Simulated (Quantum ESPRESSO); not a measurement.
## A series of single points on BN

System: BN (4 atoms in the cell).
Method: Kohn-Sham DFT of a periodic cell, PBE, SSSP 1.3 efficiency PBE, no spin polarisation (Quantum ESPRESSO 7.5).

The 7 runs differ only in the geometry, by an even scaling of the cell at fixed fractional positions. The structure derives from an entry of the Crystallography Open Database.

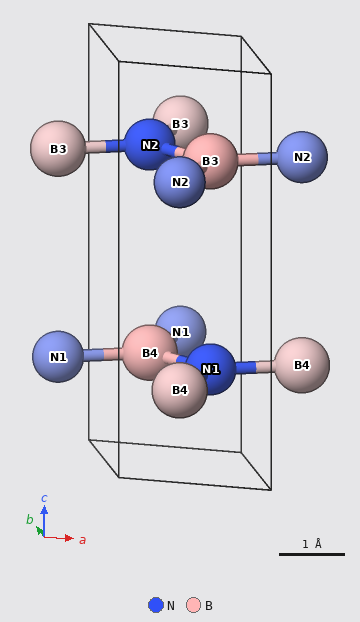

Figure 1. The structure of run 4 (ball-and-stick view of the cell of the calculation, seen slightly off an axis; neighbours outside the cell are drawn fainter; atoms are numbered from 1 in the order of the input).

## Input of run 4
```
&CONTROL
  calculation = 'scf'
  prefix = 'pwscf'
  outdir = './tmp'
  pseudo_dir = './pseudo'
  tprnfor = .true.
  tstress = .true.
  disk_io = 'nowf'
/
&SYSTEM
  ibrav = 0
  nat = 4
  ntyp = 2
  ecutwfc = 60
  ecutrho = 480
  nbnd = 14
  occupations = 'smearing'
  smearing = 'fd'
  degauss = 0.00367493
/
&ELECTRONS
  conv_thr = 8d-10
  electron_maxstep = 120
  mixing_beta = 0.5
/
ATOMIC_SPECIES
N     14.0070 N.pbe-n-radius_5.UPF
B     10.8100 b_pbe_v1.4.uspp.F.UPF
CELL_PARAMETERS angstrom
   2.4982400000    0.0000000000    0.0000000000
  -1.2491200000    2.1635393048    0.0000000000
   0.0000000000    0.0000000000    6.6357000000
ATOMIC_POSITIONS crystal
N      0.6666666667    0.3333333333    0.2500000000
N      0.3333333333    0.6666666667    0.7500000000
B      0.6666666667    0.3333333333    0.7500000000
B      0.3333333333    0.6666666667    0.2500000000
K_POINTS automatic
12 12 4 0 0 0
```

Command:
```bash
OMP_NUM_THREADS=1 pw.x -in pw.in > pw.out
```

Lattice vectors (Å) and fractional positions of run 4:
```
   2.498240    0.000000    0.000000
  -1.249120    2.163539    0.000000
   0.000000    0.000000    6.635700
N   0.666667  0.333333  0.250000
N   0.333333  0.666667  0.750000
B   0.666667  0.333333  0.750000
B   0.333333  0.666667  0.250000
```

Run 6 differs from it as follows:
```diff
-   2.4982400000    0.0000000000    0.0000000000
-  -1.2491200000    2.1635393048    0.0000000000
-   0.0000000000    0.0000000000    6.6357000000
+   2.5311153490    0.0000000000    0.0000000000
+  -1.2655576745    2.1920101922    0.0000000000
+   0.0000000000    0.0000000000    6.7230218559
```

## Results, with one run withheld

```csv
run,volume per atom (Å³),"free energy per atom, from the lowest run given (meV)",pressure (GPa),gap on the mesh (eV)
1,8.429,44.32,21.35,4.38
2,8.608,23.67,15.03,4.36
3,8.787,9.78,9.26,4.33
4,8.967,2.07,3.99,4.31
5,9.146,0.00,−0.82,4.29
6,9.325,?,?,?
7,9.505,10.87,−9.23,4.24
```

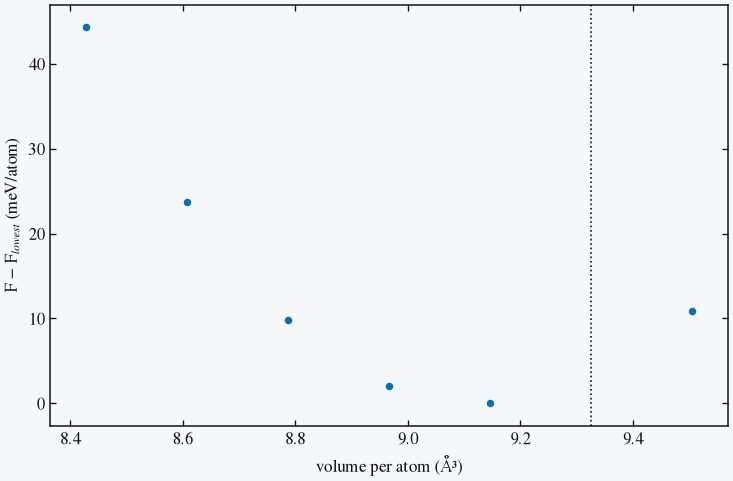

Figure 2. Free energy per atom of the runs given; the dotted line marks run 6.

Fit the runs given and predict run 6.

A cubic polynomial in V^(−2/3) (the Birch–Murnaghan form), fitted to the 6 runs given, misses them by at most 0.01 meV per atom. With x = V^(−2/3) − 0.23293 Å⁻², it reads F = 4.4262 + 2261.3 x + 2.863e+05 x² − 1.7794e+05 x³ (meV per atom). At run 6 it gives 3.07 meV per atom, and the run itself gives 3.07. The slope of the fit gives a pressure −dF/dV of −4.90 GPa there, and the run prints −5.21 GPa. The two needn't agree exactly: the fit is approximate, and the printed stress carries an error of its own. The fit has its minimum at 9.126 Å³ per atom, where V d²F/dV² gives 236 GPa. Cell shape and fractional positions are held, so this is the stiffness under even scaling; the relaxed bulk modulus wasn't computed and can be far lower in a crystal of layers, chains or molecules like this one. The gap on the mesh goes, without turning, from 4.38 eV in run 1 to 4.24 eV in run 7; run 6 has 4.26 eV. These are gaps of this functional on this mesh, which can miss the band edges; they aren't the measured gap.

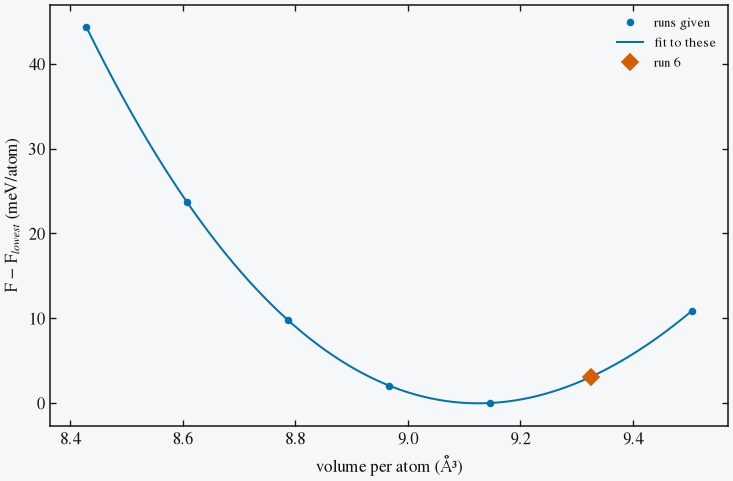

Figure 3. The fit and the withheld run.

## Some lines of the output (run 6)
```
[...]
     total energy              =     -53.38521234 Ry
     total energy              =     -53.53300506 Ry
     total energy              =     -53.54068211 Ry
     total energy              =     -53.54211726 Ry
     total energy              =     -53.54246125 Ry
     total energy              =     -53.54250125 Ry
     total energy              =     -53.54250569 Ry
     total energy              =     -53.54250577 Ry
     total energy              =     -53.54250579 Ry
     the Fermi energy is     7.5331 ev
!    total energy              =     -53.54250579 Ry
     The total energy is F=E-TS. E is the sum of the following terms:
     Computing stress (Cartesian axis) and pressure
          total   stress  (Ry/bohr**3)                   (kbar)     P=      -52.11
```

Timing: 7 timed runs behind this (PBE single point; inputs of 4 atoms) needed 23 to 26 s of wall time each (median 24 s), on one thread of Arm Neoverse V1. The hosts were shared with other jobs, which can slow a run.
